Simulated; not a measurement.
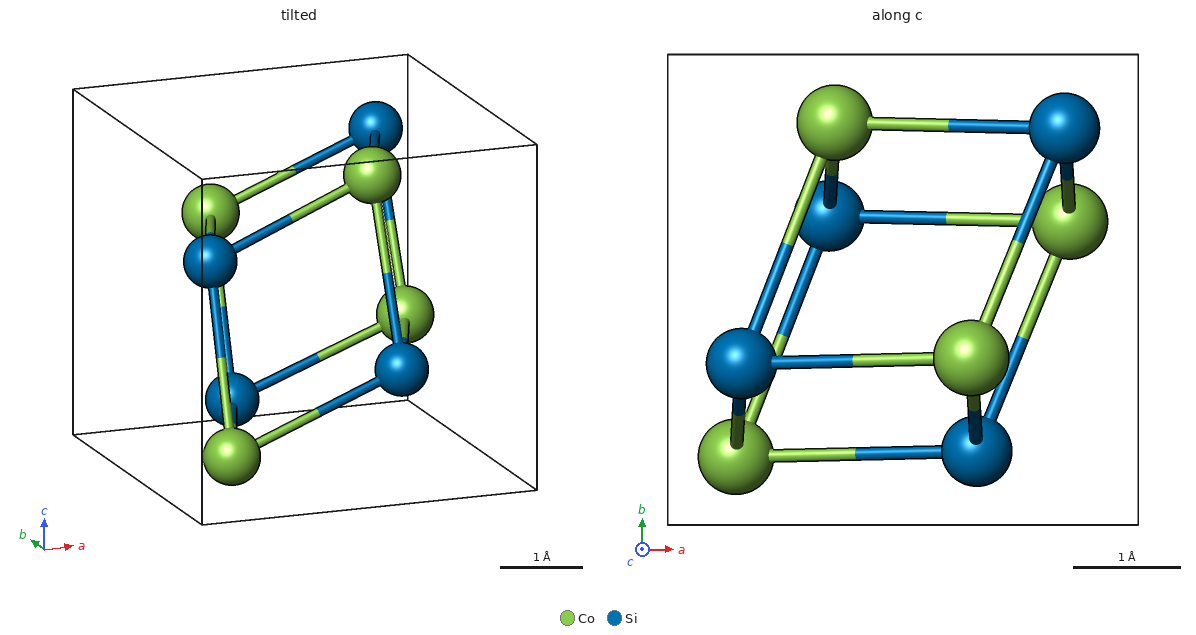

Ball-and-stick drawing of the structure, looking slightly off an axis and along the c axis. The edges of the conventional unit cell are marked.

Size of the cell: a = 4.43 Å, b = 4.43 Å, c = 4.43 Å, α = 90.00°, β = 90.00°, γ = 90.00°.

Sticks join Co–Si up to 2.92 Å (cut-off distances).

Q: Which compound is drawn?

A: CoSi. The cell holds 4 Co, 4 Si, counting shared atoms by their share.

Q: Space group?

A: P2_13 (No. 198), with Co on 4a and Si on 4a.

Q: How far does the bonding extend?

A: The bonds build a three-dimensional framework.

It derives from a structure as deposited in the Crystallography Open Database. This is the structure after a relaxation with DFT PBE, scalar-relativistic, plane waves, PAW.

The PBE cell relaxation behind this (8 atoms in its input) needed 6.5 min on one thread of Arm Neoverse V1, with a peak memory of 0.6 GiB. The host was shared, and the program was a development build.
